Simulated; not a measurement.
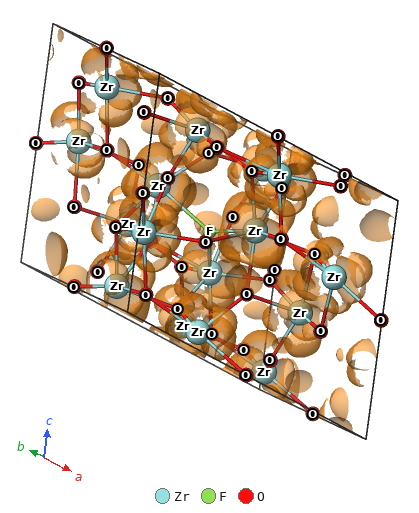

Figure 1: F on an oxygen site in ZrO2 (48-site supercell, charge +1 at the neutral defect's positions). Change of density from the neutral defect, for each electron removed, positive where density is lost: orange surfaces at +0.003, none at −0.003 1/Å³, in the supercell (defect at the centre) seen slightly off an axis (the regions close to the nuclei are left out). Cores are masked to 1.0 Å (Zr), 0.6 Å (F) and 0.6 Å (O).

Host space group Pca2_1; k mesh 2×2×2, Gaussian smearing of 0.05 eV; spin-polarised; the charge is compensated by a uniform background, with no correction for the cell's size. Periodic copies of the defect are only 8.9 Å apart, so its states may overlap. The defect started at one place with small seeded moments; other sites and spin states weren't tried.

All numbers below come from DFT PBE, scalar-relativistic, plane waves, PAW.

Core electrons are frozen (PAW), so the fields are smoothed inside the atomic spheres.

Does the defect hold the charge?

The map is the change of the whole density, so it holds the host's screening as well as the carrier: under 10 % of it stands above the even share that like atoms far from the site hold, and about 15 % lies on the five atoms within 2.6 Å of the site, out of 48.
Shares are sums over atomic cells sized by the Bader volumes.
Neither charge state keeps a moment in this calculation; in the one with an odd electron count both spins share partly filled bands, which isn't shown to be the ground state.
The neutral cell has no gap at its Fermi level: its highest electrons sit in a partly filled band, so moments needn't be whole; PBE's narrow gaps, its spreading of carriers and the small cell can add to this.

Run times: 110 s (charged defect), 6 s (perfect supercell) and 110 s (neutral defect), on 4 threads of Intel(R) Xeon(R) 6975P-C (Granite Rapids), on a shared host.
